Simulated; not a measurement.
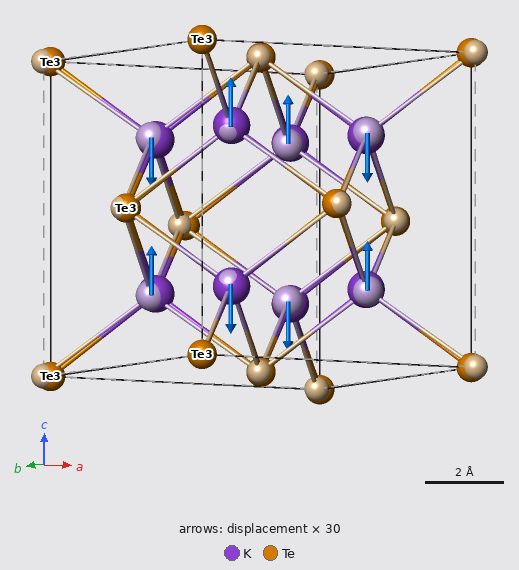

Solid K₂Te (built on the measured structure type) at its r2SCAN-relaxed geometry, drawn pale, and a changed version of it, drawn solid. The blue arrows show how the atoms are displaced (without the part that the change of the cell carries along), magnified 30 times. Style: ball-and-stick. Shown: the conventional cell (4 times the calculation's cell), from a free direction. Lengths and directions refer to the drawn axes.

Level of theory: DFT, HSE06, plane waves, PAW. Settings: plane-wave cutoff 420 eV; k-point mesh 4 × 4 × 4; occupations fixed; no spin polarisation.

Q: What was done to the structure, and with what result?

A: The cell is strained by +2.6 % along [1 1 0], −2.6 % along [1 −1 0], none along the third axis (volume −0.1 %). The atoms were relaxed with r2SCAN under that strain, and this is a single point on that geometry. Some distances before and after: K–Te 3.543 → 3.508 to 3.579 Å. The space group (tolerance 0.01 Å) goes from Fm-3m (No. 225) to Immm (No. 71). Energy change: +2.6 meV per atom. The pressure goes from 0.1 to 0.1 GPa. The principal stresses (compression positive) are 0.4 GPa along [1 −1 0], 0.1 GPa along c, −0.3 GPa along [1 1 0]. The forces stay under 0.01 eV/Å.

Run times: of two timed runs behind this (HSE06 single point; inputs of 3 atoms), the shorter took 40 s of wall time and the longer 59 s, on 4 threads of Arm Neoverse V1. Launch command: `dft run input.yaml --threads 4 --pin off --max-ram 4608MiB --backend cpu --events-out ev --progress --plain --runs-dir out`. The hosts were shared, so the times are rough. The program was a development build.
